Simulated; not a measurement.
# What a change does: band-structure calculation on TaN

System: TaN (P6₃mc, 4 atoms in the cell).
Method of the first run: DFT, LDA, all-electron LAPW, scalar-relativistic, no spin polarisation.

The structure derives from an entry of the Crystallography Open Database. Text and figures count atoms from 1; the logs count them from 0 in places.

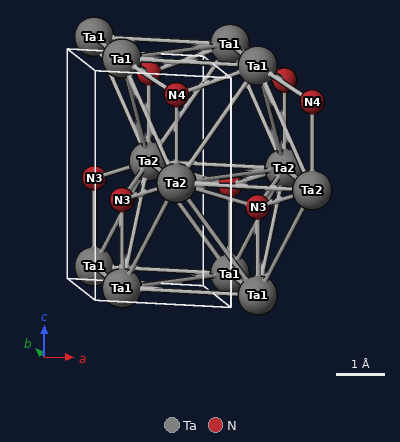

**Figure 1.** The structure as given in the input (ball-and-stick view of the cell of the calculation, repeated 2 × 2 × 1, seen slightly off an axis; atoms are numbered from 1 in the order of the input). An atom can appear more than once, as a periodic image.

## Input, the first run
```yaml
crystal:
  lattice:
    - [3.0500010905, 0.0, 0.0]
    - [-1.5250005453, 2.641378426, 0.0]
    - [0.0, 0.0, 4.94]
  atoms:
    - { symbol: Ta, position: [0.3333333333, 0.6666666667, 0.0] }
    - { symbol: Ta, position: [0.6666666667, 0.3333333333, 0.5] }
    - { symbol: "N", position: [0.3333333333, 0.6666666667, 0.385] }
    - { symbol: "N", position: [0.6666666667, 0.3333333333, 0.885] }
kpoints:
  mp_grid: { grid: [9, 9, 5] }
  band_path:
    path:
      - [0.0, 0.0, 0.0]
      - [0.5, 0.0, 0.0]
      - [0.3333333333, 0.3333333333, 0.0]
      - [0.0, 0.0, 0.0]
      - [0.0, 0.0, 0.5]
      - [0.5, 0.0, 0.5]
      - [0.3333333333, 0.3333333333, 0.5]
      - [0.0, 0.0, 0.5]
      - [0.5, 0.0, 0.5]
    npoints: 14
scf:
  occupations: { method: fermi_dirac, width: 0.03 }
hamiltonian:
  xc: lda
  pseudopotentials: { kind: all_electron, lapw: { basis_error: 0.001 } }
output:
  forces: true
  stress: true
  eigenvalues: true
  populations: true
  dos: { projected: true, de: 0.2, e_range: [-14, 8] }
```

Command:
```bash
dft run input.yaml --threads 1 --pin off --max-ram 4096MiB --backend cpu --events-out ev --progress --plain --runs-dir out
```

Hardware: 1 thread of Arm Neoverse V2, 112 GiB of memory available, shared host.

## Output, shortened to warnings, some set-up lines, iterations and results (the first run)
```
Basis set: ecut = 528.8487336573975 eV, 1099 PW (Γ), exchange–correlation at level 2
Symmetry: 12 space group operations
k-points: 36 of 405 (time reversal used)
Initial density: superposition of atomic densities (chi_scale 0.1, normalization cell, long waves kept (reshape's long-wave potential 0.00 eV rms))
[...]
SCF iter   1: F=—  HF=-851604.287306 eV  |F-HF|=—  |Δ(HF+E_count)|=         —  Δρ=1.84e-1  dr2=1.43e1  ethr=1.38e-2  ⟨swp⟩=2.0  Hψ=14383  notcnv=0
SCF iter   2: F=—  HF=-851599.280394 eV  |F-HF|=—  |Δ(HF+E_count)|=    5.01e0  Δρ=5.17e-2  dr2=1.26e0  ethr=1.21e-3  ⟨swp⟩=2.0  Hψ=11249  notcnv=0
SCF iter   3: F=—  HF=-851599.032114 eV  |F-HF|=—  |Δ(HF+E_count)|=         —  Δρ=3.70e-2  dr2=6.68e-1  ethr=1.21e-3  ⟨swp⟩=2.0  Hψ=6334  notcnv=0
SCF iter   4: F=—  HF=-851598.951817 eV  |F-HF|=—  |Δ(HF+E_count)|=   8.03e-2  Δρ=1.15e-2  dr2=6.23e-2  ethr=6.43e-4  ⟨swp⟩=3.0  Hψ=6859  notcnv=0
SCF iter   5: F=—  HF=-851598.816053 eV  |F-HF|=—  |Δ(HF+E_count)|=   1.36e-1  Δρ=4.90e-3  dr2=6.25e-3  ethr=5.99e-5  ⟨swp⟩=3.0  Hψ=6890  notcnv=0
SCF iter   6: F=—  HF=-851598.815334 eV  |F-HF|=—  |Δ(HF+E_count)|=   7.18e-4  Δρ=1.25e-3  dr2=7.61e-4  ethr=6.00e-6  ⟨swp⟩=3.0  Hψ=6657  notcnv=0
SCF iter   7: F=—  HF=-851598.815192 eV  |F-HF|=—  |Δ(HF+E_count)|=   1.43e-4  Δρ=4.29e-4  dr2=6.99e-5  ethr=7.32e-7  ⟨swp⟩=3.0  Hψ=6367  notcnv=0
SCF iter   8: F=—  HF=-851598.815157 eV  |F-HF|=—  |Δ(HF+E_count)|=   3.51e-5  Δρ=1.17e-4  dr2=5.96e-6  ethr=6.72e-8  ⟨swp⟩=3.0  Hψ=6491  notcnv=0
SCF iter   9: F=—  HF=-851598.815155 eV  |F-HF|=—  |Δ(HF+E_count)|=   1.38e-6  Δρ=4.88e-5  dr2=1.01e-6  ethr=5.73e-9  ⟨swp⟩=2.0  Hψ=6141  notcnv=0
SCF iter  10: F=-851598.815155 eV  HF=-851598.815155 eV  |F-HF|=6.47e-8  |Δ(HF+E_count)|=   4.03e-7  Δρ=1.67e-5  dr2=8.51e-8  ethr=9.76e-10  ⟨swp⟩=3.0  Hψ=6410  notcnv=0
SCF 1 converged in 10 iterations: F = -851598.815155 eV  dr2 = 8.51e-8
NSCF: frozen V_eff on 113 k-points
SCF converged after 10 iterations
Free energy (F): -851598.815155 eV
Harris-Foulkes:  -851598.815155 eV  (|F-HF|=6.47e-8)
Internal energy: -851598.807974 eV  (E = F + TS)
E sigma→0 (E₀):  -851598.811564 eV
Entropy (-TS):   -0.007181 eV (-1.795 meV/atom)
Fermi energy:    27.968638 eV
--- Per-component energies (eV) ---
  E_band       = -11210.616268
  E_kinetic    = 950096.478628
  E_xc         = -17116.499452
  E_electrostatic = -1784578.787150  (all electrons and nuclei)
  E_smearing   = -0.007181  (= −TS)
  E_closure    = 0.000000  (closes the sum)
  E_atoms      = -851559.497150  (free atoms, spherical and without spin; not in F)
  Σ components = -851598.815155   (vs F -851598.815155, Δ=0.00e0)
  Basis errors (estimates in eV, not in F): energy 4.5e-4 per atom: plane waves 4.2e-4 (2.5e-4 summed), levels above the bands 2.1e-185, relativity 2.3e-8, radial functions 3.3e-5, core shells 1.6e-10; eigenvalues (radial functions only) 1.4e-6; not estimated: angular momenta, meshes, grids; target …
--- Forces (eV/Å), atoms counted from 1 ---
  atom   1  Ta    -0.00000000    -0.00000000     2.21004251
  atom   2  Ta     0.00000000     0.00000000     2.21004251
  atom   3  N     -0.00000000    -0.00000000    -2.20994224
  atom   4  N      0.00000000     0.00000000    -2.20994224
  max |Σ_I F_I| component: 2.01e-4 eV/Å
--- Stress (GPa, compression-positive) ---
      123.988607       0.000000       0.000000
        0.000000     123.988607      -0.000000
        0.000000      -0.000000      99.594237
  P = ⅓ Tr σ = 115.8572 GPa (1158.572 kbar)
--- Löwdin populations: 4 sites ---
  site symbol       q [e]
     0     Ta     72.4557
     1     Ta     72.4557
     2      N      7.4432
     3      N      7.4432
  spilling = 0.001264 (of n_electrons = 160.000000)
```

For the second run the input was changed thus:
```diff
-  pseudopotentials: { kind: all_electron, lapw: { basis_error: 0.001 } }
+  pseudopotentials: { kind: paw }
+  efg: { contact_densities: true }
+  bader: true
+  write_density: true
+  write_potential: true
+  elf: true
+  volumetric_format: npy
```

What does this change do to the results?

The total energies belong to different models, so their difference says nothing on which is more stable or more accurate. The pressure goes from 115.86 to 118.09 GPa. The largest force goes from 2.210 to 2.232 eV/Å. The SCF takes 6 iterations against 10. The plane waves at Γ go from 1099 to 785. On the same kind of shared host the second run took about 0.36 times as long. The two runs start from different initial densities, which also moves the count.

## Output, shortened to warnings, some set-up lines, iterations and results (the second run)
```
Basis set: ecut = 420 eV, 785 PW (Γ)
Symmetry: 12 space group operations
k-points: 36 of 405 (time reversal used)
Initial density: superposition of atomic densities (neutral atoms: chi_scale 0, normalization atom), corrected by the library's trained network
[...]
SCF iter   1: F=—  HF=-20112.427980 eV  |F-HF|=—  |Δ(HF+E_count)|=         —  Δρ=3.33e-2  dr2=4.31e-1  ethr=1.77e-3  ⟨swp⟩=5.9  Hψ=3755  notcnv=0
SCF iter   2: F=—  HF=-20112.314504 eV  |F-HF|=—  |Δ(HF+E_count)|=   1.13e-1  Δρ=6.47e-3  dr2=7.95e-3  ethr=1.20e-3  ⟨swp⟩=2.1  Hψ=1411  notcnv=0
SCF iter   3: F=—  HF=-20112.312143 eV  |F-HF|=—  |Δ(HF+E_count)|=   2.36e-3  Δρ=2.52e-3  dr2=9.39e-4  ethr=2.21e-5  ⟨swp⟩=2.2  Hψ=1065  notcnv=0
SCF iter   4: F=—  HF=-20112.311980 eV  |F-HF|=—  |Δ(HF+E_count)|=   1.63e-4  Δρ=1.46e-4  dr2=4.13e-6  ethr=2.61e-6  ⟨swp⟩=2.4  Hψ=1111  notcnv=0
SCF iter   5: F=—  HF=-20112.311978 eV  |F-HF|=—  |Δ(HF+E_count)|=   1.43e-6  Δρ=2.51e-5  dr2=9.16e-8  ethr=1.15e-8  ⟨swp⟩=2.0  Hψ=1371  notcnv=0
SCF iter   6: F=-20112.311978 eV  HF=-20112.311978 eV  |F-HF|=3.42e-9  |Δ(HF+E_count)|=   1.15e-8  Δρ=5.43e-6  dr2=4.85e-9  ethr=2.54e-10  ⟨swp⟩=6.3  Hψ=5187  notcnv=0
SCF 1 converged in 6 iterations: F = -20112.311978 eV  dr2 = 4.85e-9
NSCF: frozen V_eff on 113 k-points
SCF converged after 6 iterations
Free energy (F): -20112.311978 eV
Harris-Foulkes:  -20112.311978 eV  (|F-HF|=3.42e-9)
Internal energy: -20112.305013 eV  (E = F + TS)
E sigma→0 (E₀):  -20112.308496 eV
Entropy (-TS):   -0.006965 eV (-1.741 meV/atom)
Fermi energy:    22.338803 eV
--- Per-component energies (eV) ---
  E_band       = -58.528997
  E_kinetic    = 1042.606271
  E_local      = -1360.082155  (includes V_loc(G=0)·N_el)
  E_nonlocal   = 148.699970
  E_hartree    = 487.217742
  E_xc         = -564.996905
  E_vxc        = -575.791831  (∫ρ·V_xc dr)
  E_paw        = -16544.114474  (= ΣΔE_a)
  E_vpaw       = -288.398200  (= ΣTr[D̂ρ^β])
  E_aug_tail   = 0.000586  (compensation charges beyond the density's cutoff)
  E_ewald      = -3322.313943
  E_core_change = 0.677894  (= ΣΔE_core)
  E_smearing   = -0.006965  (= −TS)
  E_closure    = 0.000000  (closes the sum)
  Σ components = -20112.311978   (vs F -20112.311978, Δ=0.00e0)
--- Forces (eV/Å), atoms counted from 1 ---
  atom   1  Ta    -0.00000000    -0.00000000     2.23208273
  atom   2  Ta     0.00000000     0.00000000     2.23208273
  atom   3  N     -0.00000000    -0.00000000    -2.23207505
  atom   4  N      0.00000000     0.00000000    -2.23207505
  max |Σ_I F_I| component: 1.53e-5 eV/Å
--- Stress (GPa, compression-positive) ---
      126.341703      -0.000000       0.000000
        0.000000     126.341703       0.000000
        0.000000       0.000000     101.597558
  P = ⅓ Tr σ = 118.0937 GPa (1180.937 kbar)
--- PAW observables at the nuclei: V_zz in 10²¹ V/m², potentials from the cell's mean, atoms counted from 1 ---
  atom   1  Ta V_zz =   +12.974461   η = 0.0000   by run symmetry: allowed
            electrostatic potential = -14505.505183 V   contact ρ = 8123737.029291 e/Å³
  atom   2  Ta V_zz =   +12.974461   η = 0.0000   by run symmetry: allowed
            electrostatic potential = -14505.505183 V   contact ρ = 8123737.029291 e/Å³
  atom   3  N  V_zz =    +1.014364   η = 0.0000   by run symmetry: allowed
            electrostatic potential = -532.307643 V   contact ρ = 1391.386330 e/Å³
  atom   4  N  V_zz =    +1.014364   η = 0.0000   by run symmetry: allowed
            electrostatic potential = -532.307643 V   contact ρ = 1391.386330 e/Å³
--- Löwdin populations: 4 sites ---
  site symbol       q [e]
     0     Ta     12.4182
     1     Ta     12.4182
     2      N      5.4811
     3      N      5.4811
  spilling = 0.005589 (of n_electrons = 36.000000)
--- Bader charges: 4 sites ---
  site symbol  charge [e]  shift [e]
     0     Ta      1.6720     0.0102
     1     Ta      1.6720     0.0102
     2      N     -1.6720     0.0102
     3      N     -1.6720     0.0102
[...]
```

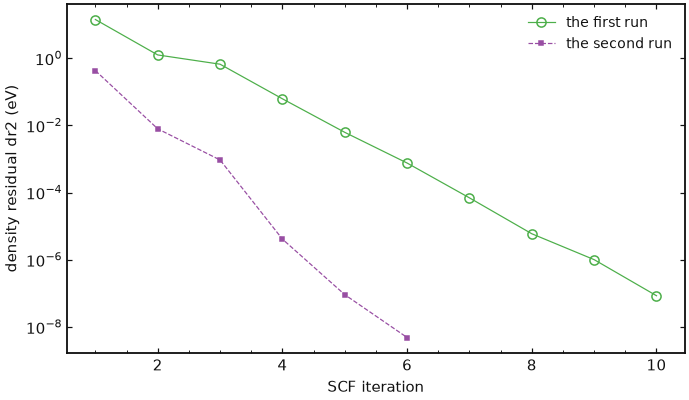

**Figure 2.** Convergence of the two runs: density residual dr2 against the SCF iteration. The first run takes 10 iterations in all, and the second run takes 6.

## The two runs side by side

| quantity | the first run | the second run |
| --- | --- | --- |
| outcome | converged | converged |
| free energy per atom (eV) | −212899.7038 | −5028.0780 |
| energy per atom, smearing taken to zero (eV) | −212899.7029 | −5028.0771 |
| pressure (GPa) | 115.86 | 118.09 |
| largest force (eV/Å) | 2.210 | 2.232 |
| SCF iterations | 10 | 6 |
| irreducible k-points | 36 | 36 |
| plane waves at Γ | 1099 | 785 |
| wall time (shared host) | 3.1 min | 67 s |

For both runs: Spin–orbit coupling is left out, which matters for Ta. For the first run: The cell is under a pressure of 116 GPa at this level, so it is not at its volume of zero pressure. For the second run: Warnings: the field gradients leave out spin–orbit coupling. The cell is under a pressure of 118 GPa at this level, so it is not at its volume of zero pressure.
